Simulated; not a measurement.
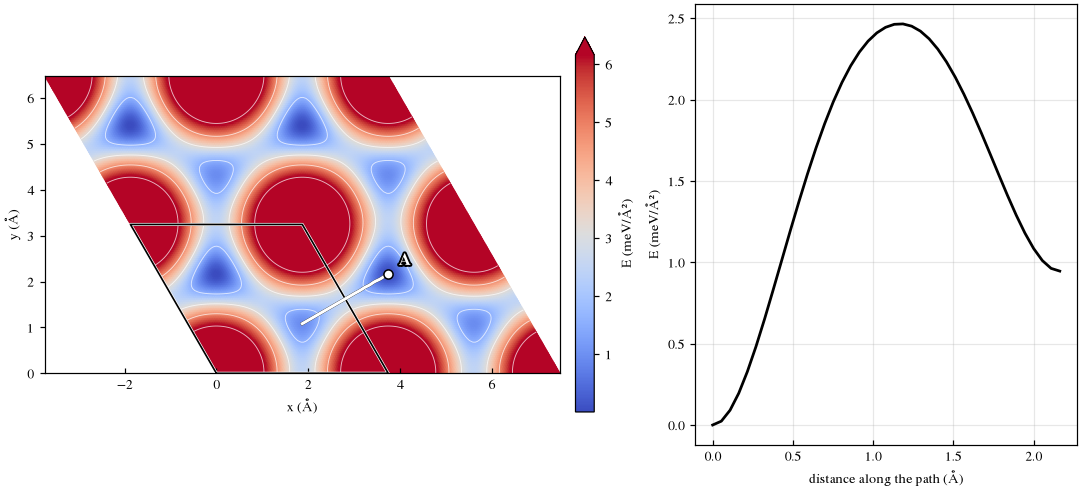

A bilayer of two SnSeS sheets (1T type), the upper one turned by 180 degrees about the normal (6 atoms in the cell). The upper layer of a bilayer is slid over the lower one; relaxed at each slide: the heights of all atoms; the origin of the map has Se4 above S3. Places are given modulo a cell vector. The map is drawn in real space over the plane of the slide. Grid: 6 × 6 points; 10 points were computed and 26 follow by symmetry. Energies are in meV/Å², from the lowest grid point. Method: DFT PBE+D3(BJ), scalar-relativistic, plane waves, PAW. Settings: cutoff 420 eV, k-mesh 9×9×1, gaussian smearing 0.05 eV, no spin polarisation.

The picture shows a smooth colour map with a few white contour lines, a line along the lowest path, the outline of one cell of the 2 × 2 shown, one colour for all values above the top of the scale, the energy along the path at the right, the start A. Between grid points the surface is interpolated.

**Describe the path and its barrier.**

The easiest path leads from the well at (2/6, 4/6) of the cell vectors to the well at (4/6, 2/6) of the cell vectors, about 0.95 meV/Å² higher. Its highest point lies about 2.5 meV/Å² above the bottom of the first well on the interpolated surface, at about (0.97, 0.48) of the cell vectors. Seen from the upper well the barrier is about 1.5 meV/Å². This is the barrier on the constrained surface; relaxing the other coordinates would change it.

Cost: the run behind this (6 atoms in its input) took 13 min of wall time on 4 threads of Arm Neoverse N1. Command: `dft run input.yaml --threads 4 --pin off --max-ram 12288MiB --backend cpu --events-out ev --progress --plain --runs-dir out`. The host was shared, and the program was a development build.
